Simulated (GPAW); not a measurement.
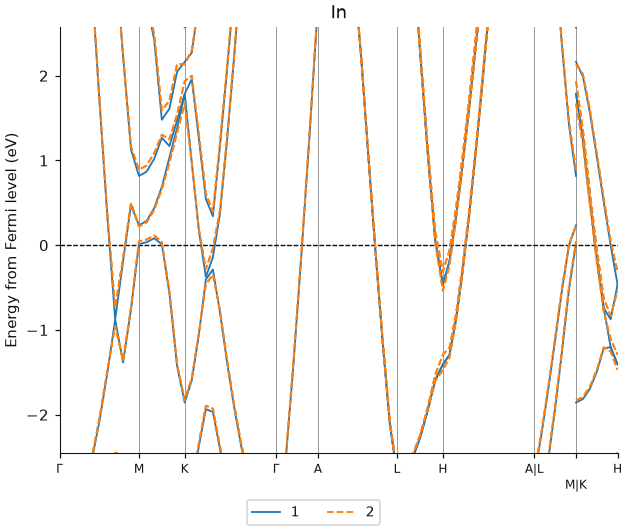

Band structures of hcp In, space group P6_3/mmc, 2 atoms in the cell (a = 3.335 Å, c = 5.509 Å (hexagonal axes)), by two methods on the same cell. Each is counted from its own Fermi level.

Which curve is which? The methods: PBEsol+SOC, PBEsol.

Answer. 1 is PBEsol; 2 is PBEsol+SOC. PBEsol gives a metal and PBEsol+SOC gives a metal. Spin-orbit coupling splits levels that are degenerate without it.

Settings. PBEsol: PAW data sets generated in the run's folder for this functional, no spin polarisation, no spin-orbit coupling, 7×7×4 k mesh, 600 eV cutoff, Fermi-Dirac smearing of 0.05 eV (GPAW). PBEsol+SOC: PAW data sets generated in the run's folder for this functional, spin-orbit coupling, no magnetisation, 9×9×5 k mesh, 600 eV cutoff, Fermi-Dirac smearing of 0.05 eV (GPAW 26.7.0).

Bands are joined in order of energy. This isn't the form of In at room conditions, which is tetragonal. PBEsol+SOC: spin-orbit coupling was added after a scalar SCF, so levels and gaps hold it while energy, forces, pressure and moments don't. PBEsol+SOC: this program's spin-orbit splittings come out too wide for heavy elements.

Of two timed runs behind this (PBEsol band structure; inputs of 2 atoms), the shorter needed 43 s of wall time and the longer 59 s, on one thread of Arm Neoverse V2. The hosts were shared with other jobs, which can slow a run.
